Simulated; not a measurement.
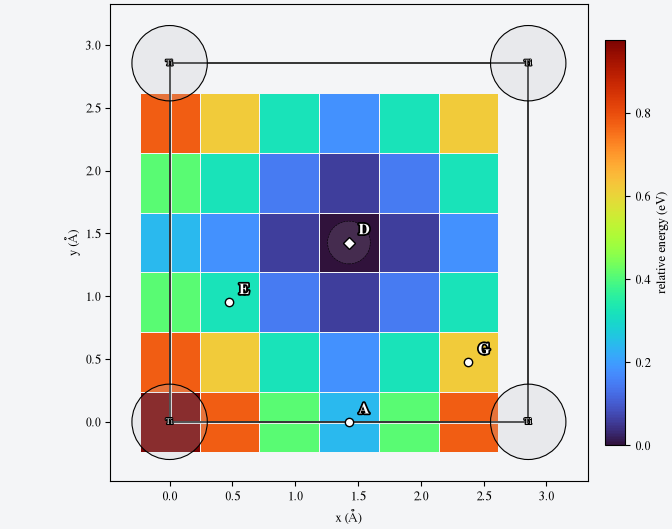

Br on a Ti(100) slab cut from the Fm-3m phase, its upper half relaxed before the scan (12 atoms of substrate and one adsorbate in a 2 × 2 cell). Br is moved over the surface cell at a fixed height above a rigid substrate; the origin of the map has the adsorbate above Ti9; the height is held at 2.20 Å. Places are given modulo a cell vector. The map is drawn in real space over the plane of the surface. The scan uses a 6 × 6 grid; 10 points were computed and 26 follow by symmetry. Places are given in fractions of the 1 × 1 surface cell. All energies are given in eV relative to the lowest grid point. The runs have no spin polarisation, so an open-shell adsorbate far from the surface lies too high. At a fixed height the lowest place need not be the adsorption site. Level of theory: DFT PBE+D3(BJ), scalar-relativistic, plane waves, PAW. Settings: cutoff 420 eV, k-mesh 5×5×1, gaussian smearing 0.1 eV, no spin polarisation.

Drawn: one coloured cell a grid point, labelled circles for the atoms of the top layer and small ones for the second layer, the outline of one cell of the plane, lettered points.

Is G the lowest point of the computed grid?

No. G lies 0.62 eV above the lowest grid point, which is at a fourfold hollow over a second-layer Ti atom, (3/6, 3/6) of the cell vectors.

What kind of point is each of A, D, E, G: minimum, saddle, maximum or slope?

A: saddle point; D: minimum; E: on a slope; G: on a slope. (In these two coordinates alone; a stationary point may lie a little off the grid point.)

PAW datasets: the set soft_1.

The run behind this (13 atoms in its input) took 15 min on 2 threads of Intel Xeon at 2.5 GHz (Skylake/Cascade Lake). Command: `dft run input.yaml --threads 2 --pin off --max-ram 6144MiB --backend cpu --events-out ev --progress --plain --runs-dir out`. The host was shared with other jobs. The program was a development build.
